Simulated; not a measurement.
**Geometry relaxation, with input and output: ScGa$_{17}$N$_{18}$ (part 3 of 3)**

The same run, continued: ScGa$_{17}$N$_{18}$ (defect cell, 36 atoms in the cell); DFT PBE, scalar-relativistic, plane waves, PAW, no spin polarisation; cutoff 420 eV, 2×2×2 k-mesh, Gaussian smearing of 0.02 eV. The structure derives from a Materials Project entry. It belongs to a series of runs on one base structure; here: Sc_Ga, charge +0, atoms relaxed at the host's cell.

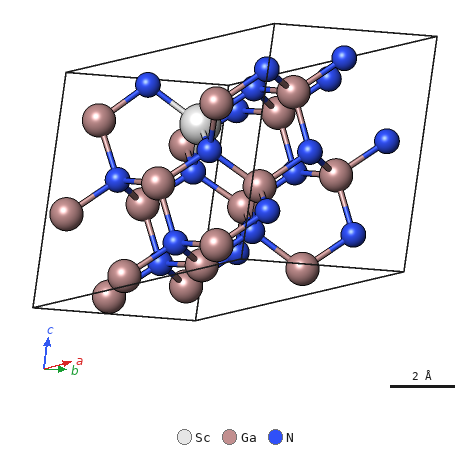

The geometry at step 4 of the log (ball-and-stick view of the cell of the calculation, seen at an oblique angle).

### Trajectory as extended XYZ, continued
```
36
Lattice="4.8275 2.7872 5.2431 -4.8275 2.7872 5.2431 0.0000 -5.5744 5.2431" Properties=species:S:1:pos:R:3:forces:R:3 step=2 energy=-73377.19736
Sc    0.0000   -1.8581    7.8499    0.0000   0.0000  -0.0765
Ga   -1.6215    0.9431    7.8597   -0.0260  -0.1454  -0.0536
Ga    3.2367   -1.8544    7.8597   -0.1129   0.0952  -0.0536
Ga    1.6151    0.9114    2.6166   -0.1389   0.0501  -0.0536
Ga    1.6215    0.9431    7.8597    0.0260  -0.1454  -0.0536
Ga   -3.2367   -1.8544    7.8597    0.1129   0.0952  -0.0536
Ga    0.0000    3.7162    7.8627    0.0000   0.0000  -0.0634
Ga    0.0000   -1.8581    2.6228    0.0000   0.0000  -0.0986
Ga   -1.6151    0.9114    2.6166    0.1389   0.0501  -0.0536
Ga   -1.6160   -0.9251   10.5018    0.0720  -0.0415  -0.0197
Ga    1.6221   -0.9216    5.2215    0.0893   0.0515   0.1583
Ga    1.6160   -0.9251   10.5018   -0.0720  -0.0415  -0.0197
Ga    0.0000    1.8502    5.2587    0.0000   0.0831  -0.0197
Ga    0.0000    1.8598   10.4795    0.0000   0.0059   0.0099
Ga    0.0000   -3.7312    5.2215    0.0000  -0.1031   0.1583
Ga    3.2198    1.8573    5.2364    0.0051  -0.0030   0.0099
Ga   -1.6221   -0.9216    5.2215   -0.0893   0.0515   0.1583
Ga   -3.2198    1.8573    5.2364   -0.0051  -0.0030   0.0099
N     0.0000   -1.8581    9.8958    0.0000   0.0000   0.5478
N    -1.6038    0.9254    9.8325   -0.0333   0.0132  -0.0264
N     3.2124   -1.8609    9.8325    0.0281   0.0223  -0.0264
N     1.6087    0.9356    4.5894   -0.0053  -0.0354  -0.0264
N     1.6038    0.9254    9.8325    0.0333   0.0132  -0.0264
N    -3.2124   -1.8609    9.8325   -0.0281   0.0223  -0.0264
N     0.0000    3.7162    9.8348    0.0000   0.0000   0.0109
N     0.0000   -1.8581    4.6013    0.0000   0.0000   0.0319
N    -1.6087    0.9356    4.5894    0.0053  -0.0354  -0.0264
N    -1.6667   -0.8958    7.1880   -0.4701   0.2714  -0.1836
N    -3.2259    1.8538    7.2082    0.0984   0.0568   0.0881
N     1.6667   -0.8958    7.1880    0.4701   0.2714  -0.1836
N     0.0000   -3.7827    7.1880    0.0000  -0.5429  -0.1836
N     0.0000    1.8563    7.2287    0.0000  -0.0304  -0.0108
N     0.0000    1.8668   12.4513    0.0000  -0.1136   0.0881
N    -1.6107   -0.9282   12.4718   -0.0264   0.0152  -0.0108
N     3.2259    1.8538    7.2082   -0.0984   0.0568   0.0881
N     1.6107   -0.9282   12.4718    0.0264   0.0152  -0.0108
36
Lattice="4.8275 2.7872 5.2431 -4.8275 2.7872 5.2431 0.0000 -5.5744 5.2431" Properties=species:S:1:pos:R:3:forces:R:3 step=3 energy=-73377.22656
Sc    0.0000   -1.8581    7.8280    0.0000   0.0000   0.1271
Ga   -1.6233    0.9332    7.8580   -0.0046   0.1689   0.0389
Ga    3.2290   -1.8479    7.8580    0.1486  -0.0805   0.0389
Ga    1.6057    0.9148    2.6149    0.1440  -0.0884   0.0389
Ga    1.6233    0.9332    7.8580    0.0046   0.1689   0.0389
Ga   -3.2290   -1.8479    7.8580   -0.1486  -0.0805   0.0389
Ga    0.0000    3.7162    7.8547    0.0000   0.0000   0.0498
Ga    0.0000   -1.8581    2.6219    0.0000   0.0000   0.0419
Ga   -1.6057    0.9148    2.6149   -0.1440  -0.0884   0.0389
Ga   -1.6127   -0.9270   10.5027   -0.0560   0.0323   0.0282
Ga    1.6350   -0.9141    5.2294   -0.0746  -0.0431  -0.1684
Ga    1.6127   -0.9270   10.5027    0.0560   0.0323   0.0282
Ga    0.0000    1.8540    5.2596    0.0000  -0.0647   0.0282
Ga    0.0000    1.8587   10.4805    0.0000   0.0051   0.0220
Ga    0.0000   -3.7461    5.2294    0.0000   0.0862  -0.1684
Ga    3.2189    1.8578    5.2374    0.0044  -0.0026   0.0220
Ga   -1.6350   -0.9141    5.2294    0.0746  -0.0431  -0.1684
Ga   -3.2189    1.8578    5.2374   -0.0044  -0.0026   0.0220
N     0.0000   -1.8581    9.9186    0.0000   0.0000  -0.1863
N    -1.6029    0.9243    9.8295    0.0062  -0.0259   0.0099
N     3.2111   -1.8612    9.8295   -0.0256   0.0076   0.0099
N     1.6082    0.9369    4.5863   -0.0194   0.0183   0.0099
N     1.6029    0.9243    9.8295   -0.0062  -0.0259   0.0099
N    -3.2111   -1.8612    9.8295    0.0256   0.0076   0.0099
N     0.0000    3.7162    9.8360    0.0000   0.0000  -0.0182
N     0.0000   -1.8581    4.6146    0.0000   0.0000   0.0746
N    -1.6082    0.9369    4.5863    0.0194   0.0183   0.0099
N    -1.6932   -0.8805    7.1767    0.0810  -0.0468   0.0311
N    -3.2192    1.8577    7.2166   -0.0161  -0.0093  -0.0372
N     1.6932   -0.8805    7.1767   -0.0810  -0.0468   0.0311
N     0.0000   -3.8133    7.1767    0.0000   0.0935   0.0311
N     0.0000    1.8500    7.2290    0.0000  -0.0302  -0.0031
N     0.0000    1.8590   12.4597    0.0000   0.0186  -0.0372
N    -1.6162   -0.9250   12.4721   -0.0262   0.0151  -0.0031
N     3.2192    1.8577    7.2166    0.0161  -0.0093  -0.0372
N     1.6162   -0.9250   12.4721    0.0262   0.0151  -0.0031
36
Lattice="4.8275 2.7872 5.2431 -4.8275 2.7872 5.2431 0.0000 -5.5744 5.2431" Properties=species:S:1:pos:R:3:forces:R:3 step=4 energy=-73377.23386
Sc    0.0000   -1.8581    7.8354    0.0000   0.0000   0.0083
Ga   -1.6235    0.9395    7.8590    0.0046  -0.0014  -0.0012
Ga    3.2346   -1.8510    7.8590   -0.0035  -0.0033  -0.0012
Ga    1.6111    0.9114    2.6159    0.0011   0.0047  -0.0012
Ga    1.6235    0.9395    7.8590   -0.0046  -0.0014  -0.0012
Ga   -3.2346   -1.8510    7.8590    0.0035  -0.0033  -0.0012
Ga    0.0000    3.7162    7.8575    0.0000   0.0000   0.0029
Ga    0.0000   -1.8581    2.6235    0.0000   0.0000  -0.0084
Ga   -1.6111    0.9114    2.6159   -0.0011   0.0047  -0.0012
Ga   -1.6145   -0.9260   10.5032   -0.0063   0.0036   0.0004
Ga    1.6308   -0.9166    5.2236   -0.0045  -0.0026   0.0014
Ga    1.6145   -0.9260   10.5032    0.0063   0.0036   0.0004
Ga    0.0000    1.8519    5.2601    0.0000  -0.0073   0.0004
Ga    0.0000    1.8590   10.4812    0.0000   0.0004   0.0067
Ga    0.0000   -3.7412    5.2236    0.0000   0.0052   0.0014
Ga    3.2191    1.8577    5.2381    0.0004  -0.0002   0.0067
Ga   -1.6308   -0.9166    5.2236    0.0045  -0.0026   0.0014
Ga   -3.2191    1.8577    5.2381   -0.0004  -0.0002   0.0067
N     0.0000   -1.8581    9.9140    0.0000   0.0000  -0.0063
N    -1.6032    0.9242    9.8301    0.0023  -0.0021   0.0000
N     3.2111   -1.8609    9.8301   -0.0029  -0.0009   0.0000
N     1.6079    0.9367    4.5870   -0.0007   0.0030   0.0000
N     1.6032    0.9242    9.8301   -0.0023  -0.0021   0.0000
N    -3.2111   -1.8609    9.8301    0.0029  -0.0009   0.0000
N     0.0000    3.7162    9.8361    0.0000   0.0000  -0.0047
N     0.0000   -1.8581    4.6133    0.0000   0.0000   0.0021
N    -1.6079    0.9367    4.5870    0.0007   0.0030   0.0000
N    -1.6903   -0.8822    7.1779   -0.0026   0.0015  -0.0008
N    -3.2207    1.8567    7.2146   -0.0010  -0.0006  -0.0013
N     1.6903   -0.8822    7.1779    0.0026   0.0015  -0.0008
N     0.0000   -3.8100    7.1779    0.0000  -0.0030  -0.0008
N     0.0000    1.8513    7.2290    0.0000  -0.0025  -0.0020
N     0.0000    1.8609   12.4577    0.0000   0.0011  -0.0013
N    -1.6151   -0.9257   12.4722   -0.0022   0.0013  -0.0020
N     3.2207    1.8567    7.2146    0.0010  -0.0006  -0.0013
N     1.6151   -0.9257   12.4722    0.0022   0.0013  -0.0020
36
Lattice="4.8275 2.7872 5.2431 -4.8275 2.7872 5.2431 0.0000 -5.5744 5.2431" Properties=species:S:1:pos:R:3:forces:R:3 step=5 energy=-73377.23386
Sc    0.0000   -1.8581    7.8354    0.0000   0.0000   0.0083
Ga   -1.6235    0.9395    7.8590    0.0046  -0.0016  -0.0012
Ga    3.2346   -1.8510    7.8590   -0.0037  -0.0032  -0.0012
Ga    1.6111    0.9114    2.6159    0.0009   0.0048  -0.0012
Ga    1.6235    0.9395    7.8590   -0.0046  -0.0016  -0.0012
Ga   -3.2346   -1.8510    7.8590    0.0037  -0.0032  -0.0012
Ga    0.0000    3.7162    7.8575    0.0000   0.0000   0.0027
Ga    0.0000   -1.8581    2.6235    0.0000   0.0000  -0.0085
Ga   -1.6111    0.9114    2.6159   -0.0009   0.0048  -0.0012
Ga   -1.6145   -0.9260   10.5032   -0.0063   0.0036   0.0004
Ga    1.6308   -0.9166    5.2236   -0.0044  -0.0025   0.0016
Ga    1.6145   -0.9260   10.5032    0.0063   0.0036   0.0004
Ga    0.0000    1.8519    5.2601    0.0000  -0.0072   0.0004
Ga    0.0000    1.8590   10.4812    0.0000   0.0004   0.0067
Ga    0.0000   -3.7412    5.2236    0.0000   0.0050   0.0016
Ga    3.2191    1.8577    5.2381    0.0004  -0.0002   0.0067
Ga   -1.6308   -0.9166    5.2236    0.0044  -0.0025   0.0016
Ga   -3.2191    1.8577    5.2381   -0.0004  -0.0002   0.0067
N     0.0000   -1.8581    9.9140    0.0000   0.0000  -0.0063
N    -1.6032    0.9242    9.8301    0.0023  -0.0021   0.0000
N     3.2111   -1.8609    9.8301   -0.0030  -0.0009   0.0000
N     1.6079    0.9367    4.5870   -0.0007   0.0030   0.0000
N     1.6032    0.9242    9.8301   -0.0023  -0.0021   0.0000
N    -3.2111   -1.8609    9.8301    0.0030  -0.0009   0.0000
N     0.0000    3.7162    9.8361    0.0000   0.0000  -0.0046
N     0.0000   -1.8581    4.6133    0.0000   0.0000   0.0021
N    -1.6079    0.9367    4.5870    0.0007   0.0030   0.0000
N    -1.6903   -0.8822    7.1779   -0.0026   0.0015  -0.0008
N    -3.2207    1.8567    7.2146   -0.0010  -0.0006  -0.0013
N     1.6903   -0.8822    7.1779    0.0026   0.0015  -0.0008
N     0.0000   -3.8100    7.1779    0.0000  -0.0030  -0.0008
N     0.0000    1.8513    7.2290    0.0000  -0.0025  -0.0020
N     0.0000    1.8609   12.4577    0.0000   0.0011  -0.0013
N    -1.6151   -0.9257   12.4722   -0.0022   0.0012  -0.0020
N     3.2207    1.8567    7.2146    0.0010  -0.0006  -0.0013
N     1.6151   -0.9257   12.4722    0.0022   0.0012  -0.0020
```

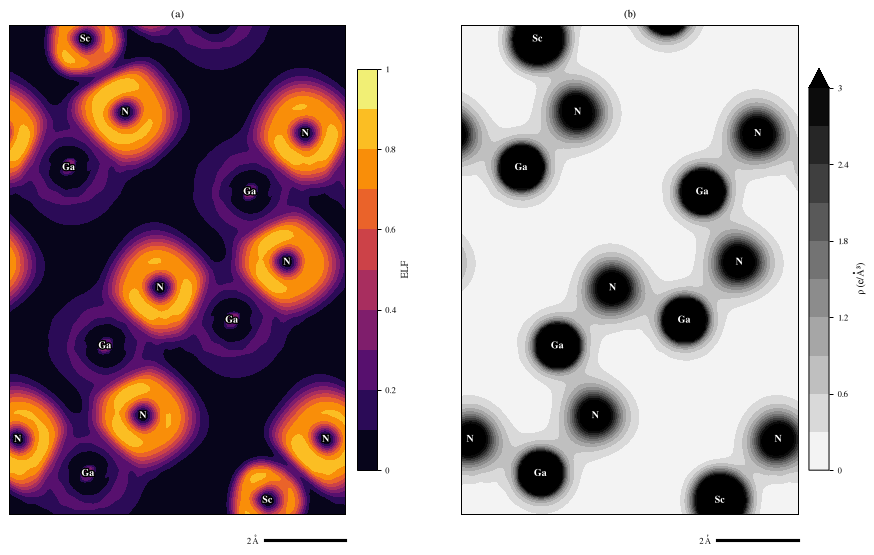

(a) ELF; (b) valence electron density on the (011̄) plane of the calculation cell. The section cuts through Sc, Ga and N sites. Ga–N (1.97 Å): ρ is about 0.72 e/Å³ halfway; the ELF is about 0.45 at the midpoint. Sc–N (2.06 Å): ρ at the midpoint is about 0.64 e/Å³; the ELF is about 0.25 at the midpoint. Ga–N (1.99 Å): ρ at the midpoint is about 0.7 e/Å³; the ELF is about 0.50 at the midpoint. Away from the nuclei the density in this plane falls to 0.005 e/Å³ at its lowest. The strong features right at Sc lie inside the PAW spheres (semicore, d or f shells) and say nothing about bonding. The fields are those of the smooth PAW valence density.

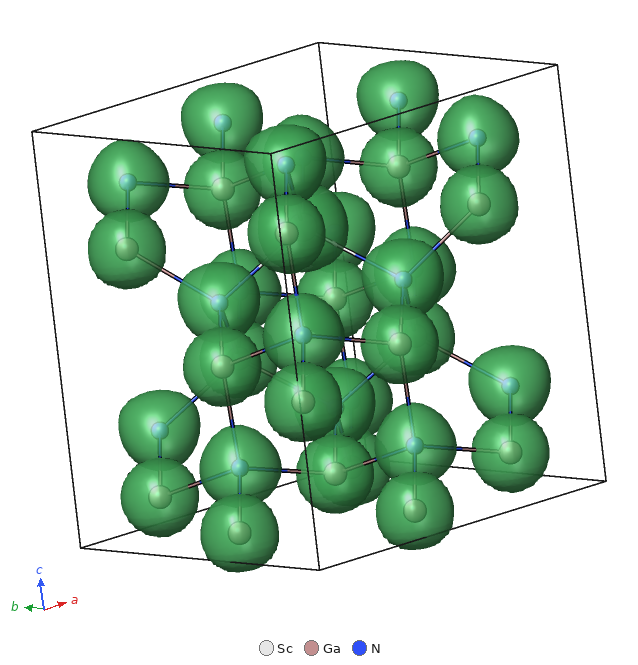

Isosurface of the valence pseudo-density at 1 e/Å³ (green), seen at an oblique angle. Sticks mark near contacts. The outline is the calculation cell. At this value the density breaks into separate islands; it holds about 70 % of the electrons treated as valence (semicore included). It is pinched off along the Ga–N (1.95 Å), Sc–N (2.06 Å) and Ga–N (1.99 Å) contacts. On the grid the lowest density along these lines, outside the cores, is 0.72 e/Å³ (Ga–N, 1.95 Å), 0.64 e/Å³ (Sc–N, 2.06 Å) and 0.67 e/Å³ (Ga–N, 1.99 Å).

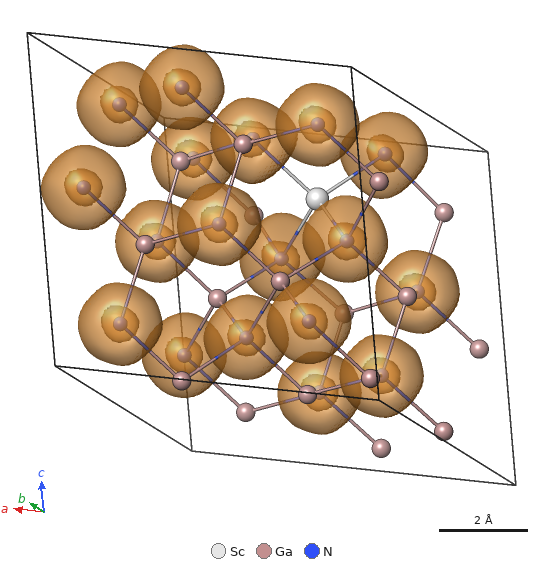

Isosurface of the ELF at 0.65 (orange), seen at an oblique angle. Core shells and regions of very low density are left out. Sticks mark near contacts. The outline is the calculation cell. Profiles from the grid: Ga–N (1.95 Å): the ELF is about 0.45 at the midpoint. Sc–N (2.06 Å): the ELF is about 0.25 at the midpoint.

### Summary

```json
{"quantity": "outcome", "value": "converged"}
{"quantity": "electrons treated", "value": "322"}
{"quantity": "free energy", "value": "−73377.2339 eV"}
{"quantity": "Fermi energy", "value": "10.773 eV"}
{"quantity": "gap on the k-point mesh", "value": "3.20 eV"}
{"quantity": "final volume", "value": "423.28 Å³"}
{"quantity": "largest force (length of the vector) at the end", "value": "0.008 eV/Å"}
{"quantity": "hardware", "value": "8 threads of Arm Neoverse V1, 24 GiB of memory available, shared host"}
{"quantity": "wall time", "value": "30 s (CPU time 3.7 min)"}
{"quantity": "peak memory", "value": "1.2 GiB"}
```
